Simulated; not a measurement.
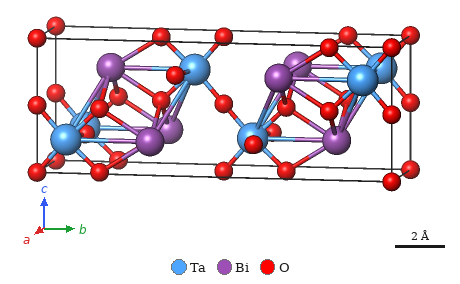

This is the input geometry for a relaxation of solid TaBiO4 (built on the database type) (coarse preliminary run). A ball-and-stick model of the conventional cell (2 times the calculation's cell), seen slightly off an axis. Lengths and directions refer to the drawn axes.

Case: structure reported for this formula (Cmcm, No. 63).

The calculation used DFT PBE, scalar-relativistic, plane waves, PAW.

Input file:
```yaml
crystal:
  lattice:
    - [1.96228, -7.53122, 0.0]
    - [1.96228, 7.53122, 0.0]
    - [0.0, 0.0, 5.63484]
  atoms:
    - { symbol: Ta, position: [0.9181, 0.0819, 0.25] }
    - { symbol: Ta, position: [0.0819, 0.9181, 0.75] }
    - { symbol: Bi, position: [0.6817, 0.3183, 0.25] }
    - { symbol: Bi, position: [0.3183, 0.6817, 0.75] }
    - { symbol: O, position: [0.0, 0.0, 0.0] }
    - { symbol: O, position: [0.0, 0.0, 0.5] }
    - { symbol: O, position: [0.3895, 0.6105, 0.25] }
    - { symbol: O, position: [0.6105, 0.3895, 0.75] }
    - { symbol: O, position: [0.8237, 0.1763, 0.487] }
    - { symbol: O, position: [0.1763, 0.8237, 0.987] }
    - { symbol: O, position: [0.1763, 0.8237, 0.513] }
    - { symbol: O, position: [0.8237, 0.1763, 0.013] }
basis:
  ecutwfc: 420
kpoints:
  mp_grid: { grid: [4, 4, 4] }
hamiltonian:
  xc: pbe
scf:
  occupations: { method: gaussian, width: 0.1 }
  lower_state_search: "off"
output:
  forces: true
  stress: true
  eigenvalues: true
relax:
  adjacent_minimum: "off"
  f_tol: 0.04
  max_steps: 70
  cell: { stress_tol: 0.4 }
```

Run as
```bash
dft run input.yaml --threads 1 --pin off --max-ram 2560MiB --backend cpu --events-out ev --progress --plain --runs-dir out
```

Q: What does the optimiser find from here?

A: Over 5 accepted moves (8 points after the start) the energy falls by 165 meV per atom. Largest force component: 2.6 eV/Å at the start, 0.011 eV/Å at the end. The pressure goes from 9.59 to 0.10 GPa. The line search rejected the trial step at point 4 of the run, counted from 0. At 2 points the geometry stayed and the basis and grid were re-selected for the new cell (energy shift of 3.3 meV per atom at most each time). The largest moves relative to the cell, 0.25 Å, are those of O7 and O8. O7 goes along −b. By element the largest moves are O 0.25 Å, Bi 0.24 Å, Ta 0.02 Å. The volume changes by +5.0 %, with a 3.925 → 3.940 Å (+0.4 %), b 15.062 → 15.592 Å (+3.5 %), c 5.635 → 5.695 Å (+1.1 %). Near-neighbour distances that change, for instance: Bi3–O12 2.522 → 2.267 Å, Ta1–O12 1.951 → 2.099 Å, Ta1–Bi4 3.748 → 3.889 Å, Ta1–Bi3 3.561 → 3.426 Å. Among the angles between lasting bonds that change: Ta1–O7–Ta1 155.2° → 170.1°. The space group stays Cmcm (No. 63). Cost: 3.1 min on 1 thread of Arm Neoverse V1 (shared host), peak memory 0.57 GiB.

History of the run:

```tsv
step	E − E(0), meV/atom	largest force component, eV/Å	pressure, GPa	volume, Å³/atom	note
0	0.00	2.5987	9.59	13.879	
1	-139.89	1.5972	2.67	14.067	
2	-156.42	0.7781	-2.12	14.554	
3	-159.80	0.9646	0.59	14.450	
4	-158.39	0.2888	1.01	14.606	rejected
5	-161.74	0.0261	-0.06	14.539	
6	-165.03	0.0263	0.30	14.539	same geometry, new basis
7	-164.99	0.0109	0.09	14.575	
8	-165.10	0.0109	0.10	14.575	same geometry, new basis
```

After the run, drawn alike:

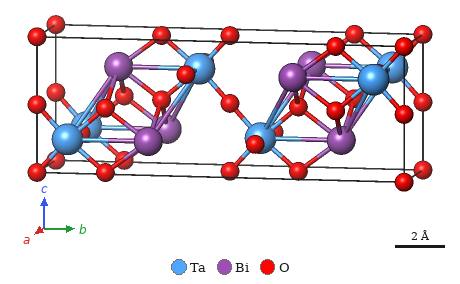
